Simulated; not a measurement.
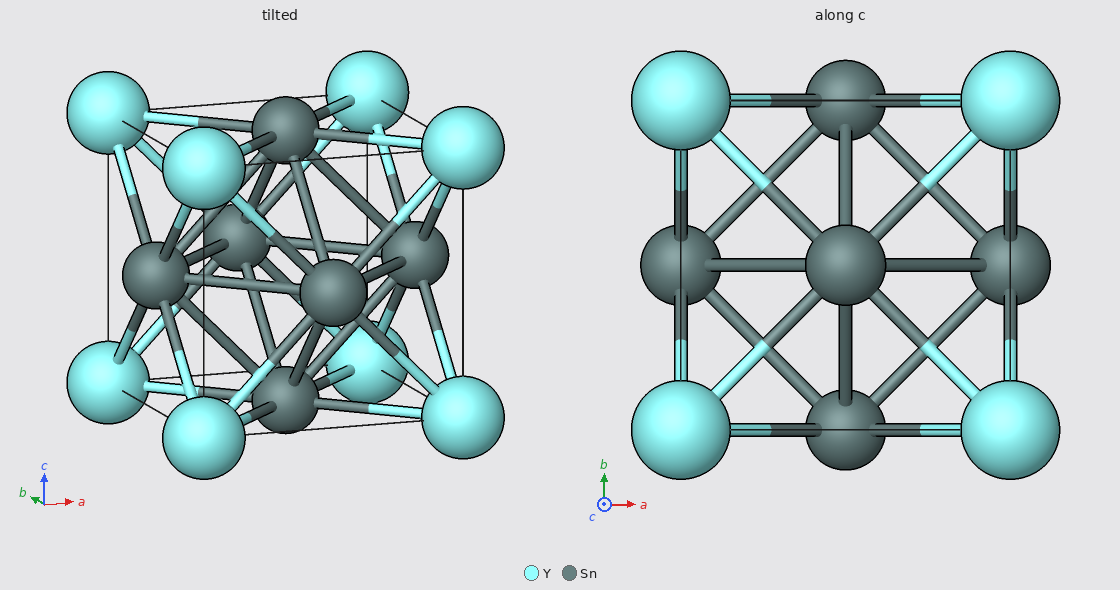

View slightly off an axis and along the c axis, drawn as a ball-and-stick model. The frame is the conventional unit cell; atoms at its boundary are shown with their periodic copies. Cell: a = 4.70 Å, b = 4.70 Å, c = 4.70 Å, α = 90.00°, β = 90.00°, γ = 90.00°.

The structure comes from a structure as deposited in the Crystallography Open Database. Earlier steps of the study may have refined or changed the cell and positions. It went into a calculation with the program.

> What structure is drawn here?

The structure is one of YSn₃. The lattice is primitive cubic and the space group Pm-3m (No. 221). Among the common structure types it is Cu₃Au (L1₂) type. Atoms per cell: 4 (1 Y, 3 Sn). Each Y has twelve Sn in a cuboctahedral arrangement at about 3.3 Å. About every Sn there are eight Sn and four Y in a cuboctahedral arrangement (about 3.3 Å to Sn, 3.3 Å to Y). The bonds build a three-dimensional framework.

Theory: DFT r2SCAN, scalar-relativistic, plane waves, PAW. Numerical settings: plane-wave cutoff 500 eV, k-point mesh 10×10×10, Gaussian smearing of 0.1 eV, no spin polarisation.

> Does it come out as a metal, or with a gap?

No gap: in this calculation bands cross the Fermi level.

> What net charge does each kind of atom have (Bader)?

Y +1.57 e; Sn -0.52 e.

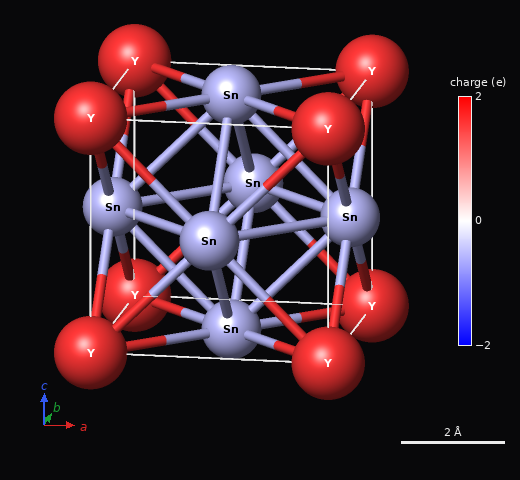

The atoms coloured by those charges. The run's cell of 4 atoms is drawn.

> Do the forces and the stress vanish for this geometry?

Yes. All forces vanish to within 0.01 eV/Å. The pressure is 0.0 GPa, close to zero.

Run time: a run of the r2SCAN single point behind this (4 atoms in its input) took 69 s of wall time on one thread of Arm Neoverse V2, with a peak memory of 0.72 GiB. The command was `dft run input.yaml --threads 1 --pin off --max-ram 2560MiB --backend cpu --events-out ev --progress --plain --runs-dir out`. The host was shared, and the program was a development build.
